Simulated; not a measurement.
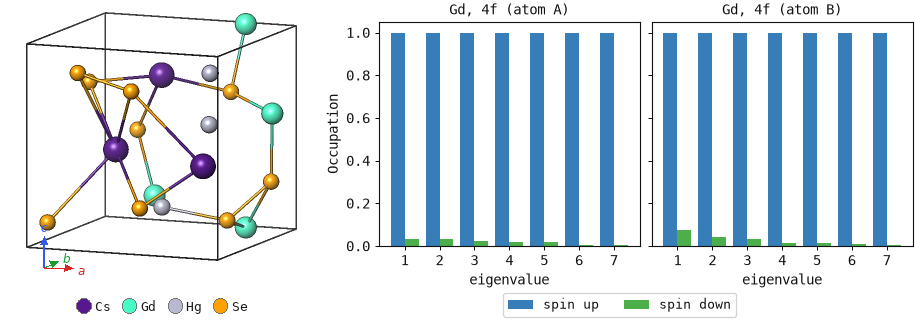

Eigenvalues of the local occupation matrix of the f shell, one panel for each unlike atom (Löwdin-orthogonalised atomic projectors). The structure is drawn too.

System: CsGdHgSe3 (amorphous cell), 18 atoms in the cell. Starting structure of the relaxation:

```
Cs Gd Hg Se
1.0
     8.83000    0.00000    0.00000
     0.00000    8.83000    0.00000
     0.00000    0.00000    8.83000
Cs Gd Hg Se
3 3 3 9
Direct
  0.33717 0.31458 0.45433
  0.42989 0.67244 0.77110
  0.87520 0.11812 0.43496
  0.99186 0.71694 0.61050
  0.30130 0.89519 0.13754
  0.76393 0.93297 0.00342
  0.86120 0.24291 0.87233
  0.48031 0.55406 0.14394
  0.77923 0.42895 0.58644
  0.80494 0.59669 0.09176
  0.24395 0.05584 0.86381
  0.12693 0.48443 0.74766
  0.07282 0.08568 0.11373
  0.57427 0.04304 0.22051
  0.97831 0.73498 0.27231
  0.52788 0.04567 0.79236
  0.22015 0.87526 0.45873
  0.72157 0.84725 0.68034
```

Level of theory: DFT PBE, scalar-relativistic, plane waves, PAW, spin-polarised, one k point, Γ, 420 eV cutoff, Gaussian smearing of 0.05 eV.

### How many states of the shell are filled, counting eigenvalues over 0.6?

Counting eigenvalues over 0.6 as filled, Gd (atom A) has 7 filled f states (f⁷), 7 up and 0 down; the eigenvalues sum to 7.1; Gd (atom B) has 7 filled f states (f⁷), 7 up and 0 down; the eigenvalues sum to 7.2. The small eigenvalues come from mixing with neighbours' orbitals.

The run may have settled in a state above the lowest, so this need not be the ground state. The k mesh is coarse for this system. Spin-orbit coupling is left out, which matters for Hg and Gd. Open shells can settle in several states, and this one need not be the lowest.

Cost: the PBE cell relaxation behind this (18 atoms in its input) took 3.5 min on 8 threads of Arm Neoverse V2, with a peak memory of 1.2 GiB. Command: `dft run input.yaml --threads 8 --pin off --max-ram 14336MiB --backend cpu --events-out ev --progress --plain --runs-dir out`. The host was shared, so the time is rough. The program was a development build.
